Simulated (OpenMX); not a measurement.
**A series of single points on HfS**

System: HfS (P-6m2, 2 atoms in the cell).
Method: Kohn-Sham DFT of a periodic cell, PBE, OpenMX 2013 PBE set, no spin polarisation (OpenMX 3.8.5).

The 7 runs differ only in the geometry, by an even scaling of the cell at fixed fractional positions. The structure derives from a Materials Project entry.

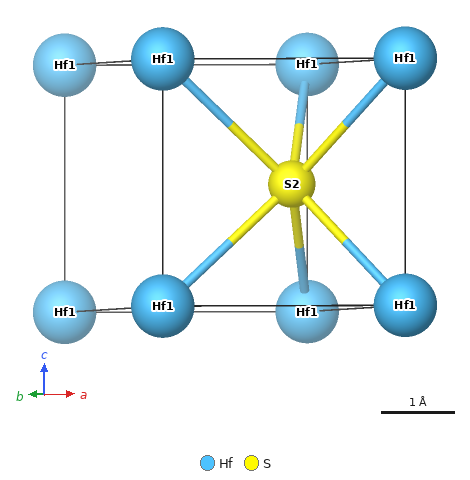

Figure 1. The structure of run 4 (ball-and-stick view of the cell of the calculation, seen at an oblique angle; atoms are numbered from 1 in the order of the input). An atom can appear more than once, as a periodic image.

### Input of run 4
```
System.CurrrentDirectory             ./
System.Name                          HfS
DATA.PATH                            ./DFT_DATA13
level.of.stdout                      1
level.of.fileout                     0
Species.Number                       2
<Definition.of.Atomic.Species
  Hf  Hf7.0-s3p2d2f1         Hf_PBE13
  S   S7.0-s2p2d1f1          S_PBE13
Definition.of.Atomic.Species>

Atoms.Number                         2
Atoms.SpeciesAndCoordinates.Unit     FRAC
<Atoms.SpeciesAndCoordinates
    1  Hf    0.0000000000    0.0000000000    0.0000000000   6.000  6.000
    2  S     0.6666666667    0.3333333333    0.5000000000   3.000  3.000
Atoms.SpeciesAndCoordinates>

Atoms.UnitVectors.Unit               Ang
<Atoms.UnitVectors
     3.3851959966    0.0000000000    0.0000000000
    -1.6925979983    2.9316657298    0.0000000000
     0.0000000000    0.0000000000    3.4292359600
Atoms.UnitVectors>

scf.XcType                           GGA-PBE
scf.SpinPolarization                 off
scf.ElectronicTemperature            580.226
scf.energycutoff                     400.0
scf.maxIter                          100
scf.EigenvalueSolver                 band
scf.Kgrid                            9 9 9
scf.Mixing.Type                      rmm-diisk
scf.Init.Mixing.Weight               0.05
scf.Min.Mixing.Weight                0.001
scf.Max.Mixing.Weight                0.3
scf.Mixing.History                   25
scf.Mixing.StartPulay                8
scf.criterion                        1.0e-8
scf.stress.tensor                    on
MD.Type                              nomd
```

Command:
```bash
openmx HfS.dat -nt 1 > HfS.std
```

Run 6 has the same physical settings and fractional positions; its lattice vectors (Å) are:
```
   3.429743    0.000000    0.000000
  -1.714872    2.970245    0.000000
   0.000000    0.000000    3.474363
```

### Results, with one run withheld

| run | volume per atom (Å³) | free energy per atom, from the lowest run given (meV) |
| --- | --- | --- |
| 1 | 15.995 | 53.73 |
| 2 | 16.336 | 28.36 |
| 3 | 16.676 | 11.50 |
| 4 | 17.016 | 2.31 |
| 5 | 17.357 | 0.00 |
| 6 | 17.697 | ? |
| 7 | 18.037 | 13.56 |

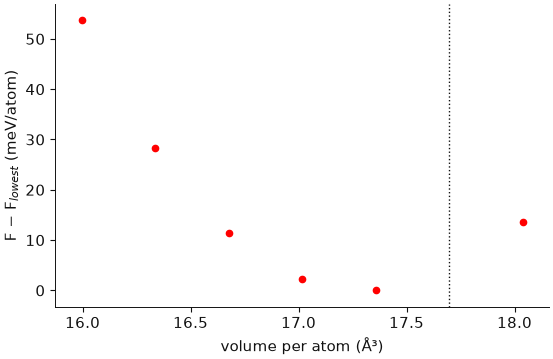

Figure 2. Free energy per atom of the runs given; the dotted line marks run 6.

Fit the runs given and predict run 6.

A cubic polynomial in V^(−2/3) (the Birch–Murnaghan form), fitted to the 6 runs given, misses them by at most 0.01 meV per atom. With x = V^(−2/3) − 0.15196 Å⁻², it reads F = 5.0865 + 4130.4 x + 8.2793e+05 x² + 2.694e+05 x³ (meV per atom). At run 6 it gives 3.96 meV per atom, and the run itself gives 3.96. The fit has its minimum at 17.306 Å³ per atom, where V d²F/dV² gives 152 GPa. Cell shape and fractional positions are held, so this is the stiffness under even scaling; the relaxed bulk modulus wasn't computed.

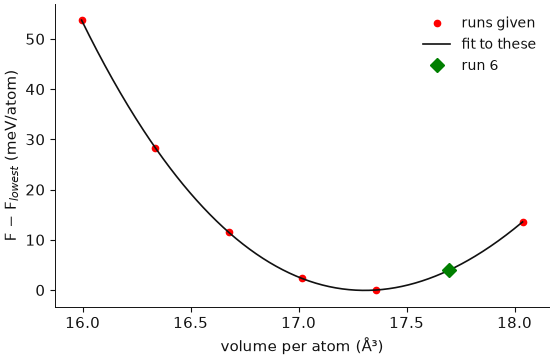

Figure 3. The fit and the withheld run.

### Some lines of the output (run 6)
```
[...]
  Cell_Volume =    238.850131500146 (Bohr^3)
        Total energy (Hartree) at MD = 1
   kloop=0
   kloop=1
   kloop=364
```

Notes: Spin–orbit coupling is left out, which matters for Hf. With a small basis of atomic orbitals these values can differ much from converged plane-wave results.

Timing: 7 timed runs behind this (PBE single point; inputs of 2 atoms) needed 90 s to 1.9 min of wall time each (median 1.7 min), on one thread of Arm Neoverse V2. The hosts were shared, so the times are rough.
